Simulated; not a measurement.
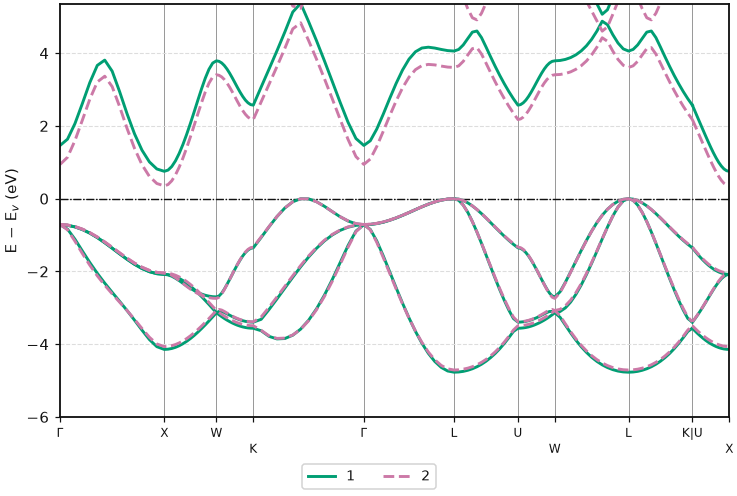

Band structures of rocksalt CdS, space group Fm-3m (No. 225), 2 atoms in the primitive cell (cubic a = 5.506 Å), by two methods on the same cell. Each is counted from its own valence-band top.

> Which curve is which? The methods: revPBE, r2SCAN.

1 is r2SCAN; 2 is revPBE. r2SCAN gives a gap of 0.75 eV along the path and revPBE gives a gap of 0.35 eV along the path.

Settings. r2SCAN: built-in PAW, no spin polarisation, no spin-orbit coupling, 8×8×8 k mesh, 500 eV cutoff, Fermi-Dirac smearing of 0.05 eV. revPBE: built-in PAW, no spin polarisation, no spin-orbit coupling, 8×8×8 k mesh, 420 eV cutoff, Fermi-Dirac smearing of 0.05 eV.

Bands are joined in order of energy. The PAW data sets were made with another functional. LDA, GGA and most meta-GGA functionals understate gaps. The usual form of CdS is wurtzite or zincblende.

Wall time of the runs with 2 atoms in the input: revPBE band structure, 1.6 s on 2 threads of Arm Neoverse V2; r2SCAN band structure, 6.4 s on 2 threads of AMD EPYC 7R43 (Zen 3). This isn't a like-for-like benchmark. The hosts were shared, so the times are rough. The program was a development build.
